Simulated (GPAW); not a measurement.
# TbTl (Pm-3m) in GPAW: convergence with k mesh

Aim: find how far k mesh must go before the results for TbTl settle, at PBE. This setting moves, with any that are tied to it; all else stays.

Everything below comes from runs of GPAW 26.7.0. Logs are shortened: lines on timing, memory, paths and dates and some standing lists are left out, and cuts for length are marked. The log counts tension as positive stress, the text compression.

## 1. The crystal as given

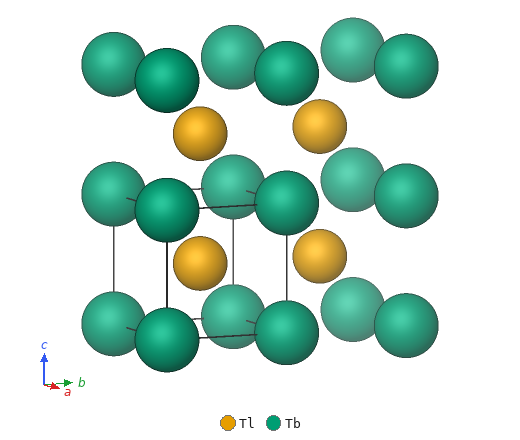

The structure, seen slightly off an axis (thallium amber, terbium teal).

## 2. With k mesh 2 × 2 × 2

The input, run.py:

```python
from ase import Atoms
from ase.dft.bandgap import bandgap
from ase.io import write
from ase.units import GPa
from gpaw import GPAW, PW

atoms = Atoms(['Tl', 'Tb'],
              cell=[[3.76, 0.0, 0.0],
                    [0.0, 3.76, 0.0],
                    [0.0, 0.0, 3.76]],
              scaled_positions=[[0.5, 0.5, 0.5],
                                [0.0, 0.0, 0.0]],
              pbc=True)
atoms.set_initial_magnetic_moments([0.0, 6.0])

calc = GPAW(mode=PW(800),
            xc='PBE',
            kpts={'size': (2, 2, 2), 'gamma': True},
            occupations={'name': 'fermi-dirac', 'width': 0.05},
            nbands=30,
            convergence={'density': 1e-05, 'energy': 1e-05},
            maxiter=100,
            txt='gpaw.txt')
atoms.calc = calc
energy = atoms.get_potential_energy()
forces = atoms.get_forces()
stress = atoms.get_stress()
calc.write('gs.gpw')
write('result.traj', atoms)
print(f'Energy: {energy:.6f} eV')
print('Forces (eV/A):')
print(forces.round(4))
print('Stress (GPa):', (stress / GPa).round(3))
print('Moments:', calc.get_magnetic_moments().round(3))
print('Fermi level:', round(calc.get_fermi_level(), 4), 'eV')
print(f'Gap: {bandgap(calc)[0]:.4f} eV, direct: {bandgap(calc, direct=True)[0]:.4f} eV')
```

Potentials or basis: GPAW PAW data sets (gpaw-data 1.2.1), pw.

Started as:

```sh
> OMP_NUM_THREADS=1 python run.py
```

gpaw.txt:

```text
__  _  _
 | _ |_)|_||  |
 |__||  | ||/\| - 26.7.0

Input parameters:
  mode=PW(ecut=800.0),
  convergence={'density': 1e-05, 'energy': 1e-05},
  kpts=MonkhorstPack(size=(2, 2, 2), gamma=True),
  maxiter=100,
  nbands=30,
  occupations=Occupations(name='fermi-dirac', width=0.05),
  xc=XC(name='PBE')

Diagonalizing LCAO Hamiltonian
Converting LCAO to pw mode
   .--------.
  /|        |
 * |        |
 | |   Tl   |
 | |        |
 | .--------.
 |/        /
 Tb-------*

Atoms  # Å, Bohr magnetons
|   | symbol |        x |        y |        z |    initial magnetic moments |
|---|--------|----------|----------|----------|-----------------------------|
| 0 |     Tl | 1.880000 | 1.880000 | 1.880000 | ( 0.0000,  0.0000,  0.0000) |
| 1 |     Tb | 0.000000 | 0.000000 | 0.000000 | ( 0.0000,  0.0000,  6.0000) |

Unit cell  # Å
| periodic |        x |        y |        z |  lengths |    angles |
|----------|----------|----------|----------|----------|-----------|
|      yes | 3.760000 | 0.000000 | 0.000000 | 3.760000 | 90.000000 |
|      yes | 0.000000 | 3.760000 | 0.000000 | 3.760000 | 90.000000 |
|      yes | 0.000000 | 0.000000 | 3.760000 | 3.760000 | 90.000000 |

Number of symmetries: 48
Symmetry operations  # r_c * U_cc + t_c -> r_c
|    | kind |            matrix            |
|----|------|------------------------------|
|  0 |  E   |  1, 0, 0,  0, 1, 0,  0, 0, 1 |
|  1 |  σ   |  1, 0, 0,  0, 1, 0,  0, 0,-1 |
|  2 |  σ   |  1, 0, 0,  0, 0, 1,  0, 1, 0 |
|  3 |  C4  |  1, 0, 0,  0, 0, 1,  0,-1, 0 |
|  4 |  C4  |  1, 0, 0,  0, 0,-1,  0, 1, 0 |
|  5 |  σ   |  1, 0, 0,  0, 0,-1,  0,-1, 0 |
|  6 |  σ   |  1, 0, 0,  0,-1, 0,  0, 0, 1 |
|  7 |  C2  |  1, 0, 0,  0,-1, 0,  0, 0,-1 |
|  8 |  σ   |  0, 1, 0,  1, 0, 0,  0, 0, 1 |
|  9 |  C2  |  0, 1, 0,  1, 0, 0,  0, 0,-1 |
| 10 |  C3  |  0, 1, 0,  0, 0, 1,  1, 0, 0 |
| 11 |  S6  |  0, 1, 0,  0, 0, 1, -1, 0, 0 |
| 12 |  S6  |  0, 1, 0,  0, 0,-1,  1, 0, 0 |
| 13 |  C3  |  0, 1, 0,  0, 0,-1, -1, 0, 0 |
| 14 |  C4  |  0, 1, 0, -1, 0, 0,  0, 0, 1 |
| 15 |  S4  |  0, 1, 0, -1, 0, 0,  0, 0,-1 |
| 16 |  C3  |  0, 0, 1,  1, 0, 0,  0, 1, 0 |
| 17 |  S6  |  0, 0, 1,  1, 0, 0,  0,-1, 0 |
| 18 |  σ   |  0, 0, 1,  0, 1, 0,  1, 0, 0 |
| 19 |  C4  |  0, 0, 1,  0, 1, 0, -1, 0, 0 |
| 20 |  C2  |  0, 0, 1,  0,-1, 0,  1, 0, 0 |
| 21 |  S4  |  0, 0, 1,  0,-1, 0, -1, 0, 0 |
| 22 |  S6  |  0, 0, 1, -1, 0, 0,  0, 1, 0 |
| 23 |  C3  |  0, 0, 1, -1, 0, 0,  0,-1, 0 |
| 24 |  S6  |  0, 0,-1,  1, 0, 0,  0, 1, 0 |
| 25 |  C3  |  0, 0,-1,  1, 0, 0,  0,-1, 0 |
| 26 |  C4  |  0, 0,-1,  0, 1, 0,  1, 0, 0 |
| 27 |  σ   |  0, 0,-1,  0, 1, 0, -1, 0, 0 |
| 28 |  S4  |  0, 0,-1,  0,-1, 0,  1, 0, 0 |
| 29 |  C2  |  0, 0,-1,  0,-1, 0, -1, 0, 0 |
| 30 |  C3  |  0, 0,-1, -1, 0, 0,  0, 1, 0 |
| 31 |  S6  |  0, 0,-1, -1, 0, 0,  0,-1, 0 |
| 32 |  C4  |  0,-1, 0,  1, 0, 0,  0, 0, 1 |
| 33 |  S4  |  0,-1, 0,  1, 0, 0,  0, 0,-1 |
| 34 |  S6  |  0,-1, 0,  0, 0, 1,  1, 0, 0 |
| 35 |  C3  |  0,-1, 0,  0, 0, 1, -1, 0, 0 |
| 36 |  C3  |  0,-1, 0,  0, 0,-1,  1, 0, 0 |
| 37 |  S6  |  0,-1, 0,  0, 0,-1, -1, 0, 0 |
| 38 |  σ   |  0,-1, 0, -1, 0, 0,  0, 0, 1 |
[... 98 lines left out ...]

    Using partial waves for Tb as LCAO basis

Reference energy: -868660.226889  # eV

eigensolver:
  PPCG
  Converge bands: occupied
  niter=2

density mixing:
  MSR1-Mixer
  Pratt-step length: 0.05
  Maximum mixing coefficient: 0.75
  Old densities: 10
  SVD Regularization: 0.005
  Good broyden scale: 1.0
  Trust region scale: 1.0
  Backstep threshold: 4.0
  History deletion threshold: 6.0
  Fourier metric: weight=20.0, sigma=0.015

occupation numbers:
  Fermi-Dirac:
    width: 0.0500  # eV

poisson solver:
  ecut: 6400.0  # eV

xc functional:
[... 7 lines left out ...]

SCF iterations
|iter     | |      energy | eigst |  dens |  magmom |
|---------|-|-------------|-------|-------|---------|
|iter:   1| |  -19.474552 | +0.12 |       |  +5.8327|
|iter:   2| |  -11.603135 | -1.04 | -0.53 |  +5.6665|
|iter:   3| |  -11.551534 | -2.04 | -1.12 |  +5.6309|
|iter:   4| |  -11.410548 | -2.13 | -0.97 |  +5.7575|
|iter:   5| |  -11.312128 | -2.31 | -1.21 |  +5.8716|
|iter:   6| |  -11.303454 | -2.39 | -1.19 |  +6.1431|
|iter:   7| |  -11.345982 | -2.47 | -1.47 |  +6.4440|
|iter:   8| |  -11.379558 | -3.03 | -1.84 |  +6.6792|
|iter:   9| |  -11.385162 | -4.78 | -2.00 |  +6.7155|
|iter:  10| |  -11.398370 | -4.09 | -1.99 |  +6.8236|
|iter:  11| |  -11.399386 | -4.79 | -2.07 |  +6.8499|
|iter:  12| |  -11.397344 | -3.42 | -2.20 |  +6.9097|
|iter:  13| |  -11.398405 | -3.72 | -1.60 |  +6.8744|
|iter:  14| |  -11.398288 | -4.74 | -2.58 |  +6.9052|
|iter:  15| |  -11.398653 | -5.92 | -2.85 |  +6.8990|
|iter:  16| |  -11.398803 | -6.64 | -3.61 |  +6.8963|
|iter:  17| |  -11.398876c| -7.45c| -3.88 |  +6.8967|
|iter:  18| |  -11.398912c| -7.70c| -4.05 |  +6.8974|
|iter:  19| |  -11.398915c| -7.98c| -4.82 |  +6.8974|
|iter:  20| |  -11.398922c| -8.25c| -4.88 |  +6.8973|
|iter:  21| |  -11.398927c| -8.17c| -5.12c|  +6.8973|

Converged in 21 steps
Energy contributions relative to reference atoms: (reference = -868660.226889)

Energy contributions:
  Kinetic:         -57.223942
  Coulomb:          51.803358
  Zero:              1.737905
  External:          0.000000
  Xc:               -7.661500
  Entropy:          -0.109495
  Spinorbit:         0.000000
  ----------------------------
  Free energy:     -11.453675
  Extrapolated:    -11.398927

dipole moment: (-20.424379, -20.424379, -20.424379)  # |e|*Ang

Total magnetic moment: (0.000000, 0.000000, 6.897280)

Local magnetic moments
|        x |        y |        z |
|----------|----------|----------|
| 0.000000 | 0.000000 | 0.020314 |  # Tl   0
| 0.000000 | 0.000000 | 6.016729 |  # Tb   1

Fermi level: 9.277
Eigenvalues  # (at kpt = [0.000, 0.000, 0.000])
| band index |      eig [eV] | occ [0-1] |      eig [eV] | occ [0-1] |
|------------|---------------|-----------|---------------|-----------|
|          0 |       -36.974 |     1.000 |       -34.198 |     1.000 |
|        ... |               |           |               |           |
|          7 |        -1.881 |     1.000 |        -1.866 |     1.000 |
|          8 |        -1.881 |     1.000 |        -1.866 |     1.000 |
|          9 |         0.519 |     1.000 |         0.865 |     1.000 |
|         10 |         4.745 |     1.000 |         9.306 |     0.358 |
|         11 |         4.745 |     1.000 |         9.319 |     0.301 |
|         12 |         4.745 |     1.000 |         9.319 |     0.301 |
|         13 |         4.937 |     1.000 |         9.319 |     0.301 |
|         14 |         4.937 |     1.000 |         9.387 |     0.099 |
|         15 |         4.937 |     1.000 |         9.387 |     0.099 |
|         16 |         5.281 |     1.000 |         9.387 |     0.099 |
|         17 |         9.055 |     0.988 |        10.637 |     0.000 |
|         18 |         9.055 |     0.988 |        10.637 |     0.000 |
|         19 |        12.893 |     0.000 |        13.329 |     0.000 |
|         20 |        12.893 |     0.000 |        13.329 |     0.000 |
|         21 |        12.893 |     0.000 |        13.329 |     0.000 |
|        ... |               |           |               |           |
|         29 |        21.425 |     0.000 |        22.194 |     0.000 |

No gap
No difference between direct/indirect transitions

Forces  # eV/Ang
|        x |        y |        z |
|----------|----------|----------|
|  0.00000 |  0.00000 |  0.00000 |  # Tl   0
| -0.00000 | -0.00000 | -0.00000 |  # Tb   1

Stress tensor  # eV/Ang^3
|         x |         y |         z |
|-----------|-----------|-----------|
| -0.016297 |  0.000000 |  0.000000 |
|  0.000000 | -0.016297 |  0.000000 |
|  0.000000 |  0.000000 | -0.016297 |

# Writing to gs.gpw (mode='')
```

Run time: 17 s. Hardware: 1 thread of Intel Xeon 6975P-C (Granite Rapids), shared host; peak memory 0.2 GiB.

What came out:

| Item | Value |
| --- | --- |
| Free energy | -11.4537 eV |
| Pressure | 2.6 GPa |
| Band gap on the k mesh | none (metal or under the smearing width) |
| Net moment | 6.90 μB per cell |
| Site moments | Tl +0.02; Tb +6.02 μB |

## 3. With k mesh 3 × 3 × 3

Edit run.py of step 2 so:

```diff
@@ -17,3 +17,3 @@
             xc='PBE',
-            kpts={'size': (2, 2, 2), 'gamma': True},
+            kpts={'size': (3, 3, 3), 'gamma': True},
             occupations={'name': 'fermi-dirac', 'width': 0.05},
```

Potentials or basis: GPAW PAW data sets (gpaw-data 1.2.1), pw.

Started as:

```sh
> OMP_NUM_THREADS=1 python run.py
```

Wall time 16 s (1 thread of Intel Xeon 6975P-C (Granite Rapids), shared host); peak memory 0.2 GiB.

What came out:

| Property | Result |
| --- | --- |
| Free energy | -10.9242 eV |
| Pressure | 3.2 GPa |
| Band gap on the k mesh | none (metal or under the smearing width) |
| Net moment | 5.93 μB per cell |
| Site moments | Tl -0.04; Tb +5.75 μB |

## 4. With k mesh 4 × 4 × 4

Edit run.py of step 3 so:

```diff
@@ -17,3 +17,3 @@
             xc='PBE',
-            kpts={'size': (3, 3, 3), 'gamma': True},
+            kpts={'size': (4, 4, 4), 'gamma': True},
             occupations={'name': 'fermi-dirac', 'width': 0.05},
```

Started as:

```sh
> OMP_NUM_THREADS=1 python run.py
```

Run time: 25 s. Hardware: 1 thread of Intel Xeon 6975P-C (Granite Rapids), shared host; peak memory 0.22 GiB.

It converged, with:

```
Free energy            : -10.7603 eV
Pressure               : 3.9 GPa
Band gap on the k mesh : none (metal or under the smearing width)
Net moment             : 6.14 μB per cell
Site moments           : Tl +0.01; Tb +5.77 μB
```

## 5. With k mesh 5 × 5 × 5

Edit run.py of step 4 so:

```diff
@@ -17,3 +17,3 @@
             xc='PBE',
-            kpts={'size': (4, 4, 4), 'gamma': True},
+            kpts={'size': (5, 5, 5), 'gamma': True},
             occupations={'name': 'fermi-dirac', 'width': 0.05},
```

Started as:

```sh
> OMP_NUM_THREADS=1 python run.py
```

Wall time 26 s (1 thread of Intel Xeon 6975P-C (Granite Rapids), shared host); peak memory 0.22 GiB.

It converged, with:

```
Free energy            : -10.7675 eV
Pressure               : 3.6 GPa
Band gap on the k mesh : none (metal or under the smearing width)
Net moment             : 6.17 μB per cell
Site moments           : Tl +0.01; Tb +5.78 μB
```

## 6. With k mesh 6 × 6 × 6

Edit run.py of step 5 so:

```diff
@@ -17,3 +17,3 @@
             xc='PBE',
-            kpts={'size': (5, 5, 5), 'gamma': True},
+            kpts={'size': (6, 6, 6), 'gamma': True},
             occupations={'name': 'fermi-dirac', 'width': 0.05},
```

Potentials or basis: GPAW PAW data sets (gpaw-data 1.2.1), pw.

Started as:

```sh
> OMP_NUM_THREADS=1 python run.py
```

Run time: 44 s. Hardware: 1 thread of Intel Xeon 6975P-C (Granite Rapids), shared host; peak memory 0.25 GiB.

The run converged. Its results:

```
Free energy            : -10.7482 eV
Pressure               : 3.5 GPa
Band gap on the k mesh : none (metal or under the smearing width)
Net moment             : 6.06 μB per cell
Site moments           : Tl -0.01; Tb +5.75 μB
```

## 7. With k mesh 7 × 7 × 7

Edit run.py of step 6 so:

```diff
@@ -17,3 +17,3 @@
             xc='PBE',
-            kpts={'size': (6, 6, 6), 'gamma': True},
+            kpts={'size': (7, 7, 7), 'gamma': True},
             occupations={'name': 'fermi-dirac', 'width': 0.05},
```

Started as:

```sh
> OMP_NUM_THREADS=1 python run.py
```

Run time: 45 s. Hardware: 1 thread of Intel Xeon 6975P-C (Granite Rapids), shared host; peak memory 0.25 GiB.

It converged, with:

- Free energy: -10.7615 eV
- Pressure: 3.4 GPa
- Band gap on the k mesh: none (metal or under the smearing width)
- Net moment: 6.03 μB per cell
- Site moments: Tl -0.01; Tb +5.74 μB

## 8. With k mesh 8 × 8 × 8

Edit run.py of step 7 so:

```diff
@@ -17,3 +17,3 @@
             xc='PBE',
-            kpts={'size': (7, 7, 7), 'gamma': True},
+            kpts={'size': (8, 8, 8), 'gamma': True},
             occupations={'name': 'fermi-dirac', 'width': 0.05},
```

Started as:

```sh
> OMP_NUM_THREADS=1 python run.py
```

It took 77 s on 1 thread of Intel Xeon 6975P-C (Granite Rapids), shared host; peak memory 0.3 GiB.

It converged, with:

```
Free energy            : -10.7788 eV
Pressure               : 3.6 GPa
Band gap on the k mesh : none (metal or under the smearing width)
Net moment             : 6.06 μB per cell
Site moments           : Tl -0.01; Tb +5.75 μB
```

## 9. With k mesh 10 × 10 × 10

Edit run.py of step 8 so:

```diff
@@ -17,3 +17,3 @@
             xc='PBE',
-            kpts={'size': (8, 8, 8), 'gamma': True},
+            kpts={'size': (10, 10, 10), 'gamma': True},
             occupations={'name': 'fermi-dirac', 'width': 0.05},
```

Potentials or basis: GPAW PAW data sets (gpaw-data 1.2.1), pw.

Started as:

```sh
> OMP_NUM_THREADS=1 python run.py
```

Run time: 2 min. Hardware: 1 thread of Intel Xeon 6975P-C (Granite Rapids), shared host; peak memory 0.37 GiB.

The run converged. Its results:

```yaml
Free_energy: -10.7694 eV
Pressure: 3.5 GPa
Band_gap_on_the_k_mesh: none (metal or under the smearing width)
Net_moment: 6.04 μB per cell
Site_moments: Tl -0.01; Tb +5.75 μB
```

## 10. Summary

| k mesh | energy less the tightest run, at zero smearing (meV/atom) | pressure (GPa) | largest site moment (μB) | SCF cycles | CPU time (s) | peak memory (GiB) |
| --- | --- | --- | --- | --- | --- | --- |
| 2 × 2 × 2 | -344.66 | 2.61 | 6.02 | 21 | 17 | 0.2 |
| 3 × 3 × 3 | -74.14 | 3.18 | 5.75 | 20 | 16 | 0.2 |
| 4 × 4 × 4 | 4.86 | 3.92 | 5.77 | 17 | 25 | 0.22 |
| 5 × 5 × 5 | -0.11 | 3.56 | 5.78 | 17 | 26 | 0.22 |
| 6 × 6 × 6 | 9.56 | 3.55 | 5.75 | 17 | 44 | 0.25 |
| 7 × 7 × 7 | 3.38 | 3.45 | 5.74 | 17 | 45 | 0.25 |
| 8 × 8 × 8 | -5.02 | 3.55 | 5.75 | 17 | 77 | 0.3 |
| 10 × 10 × 10 | 0.00 | 3.52 | 5.75 | 17 | 120 | 0.37 |

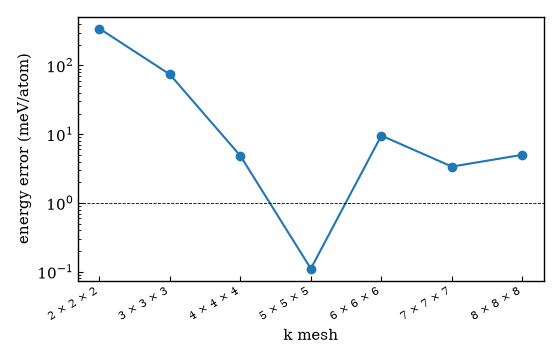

Size of the energy error against the tightest run, which is left out; errors under 0.01 meV/atom are drawn at 0.01, and the dashed line marks 1 meV/atom.

Against the tightest run, the pressure stays within 0.1 GPa from 5 × 5 × 5 on; the largest site moment stays within 0.02 μB from 6 × 6 × 6 on. Not settled before the last step: the energy (to 1 meV/atom). Meshes of other sizes hit other points, so gaps and Fermi surfaces needn't settle smoothly. The tightest run that finished is the yardstick and may itself not be fully converged.

Caveats: one-centre terms of the f shell are cut off; the magnetic or orbital state may not be the lowest; without U or exact exchange the open f shell lies at the Fermi level, which spoils levels, moments and volumes.
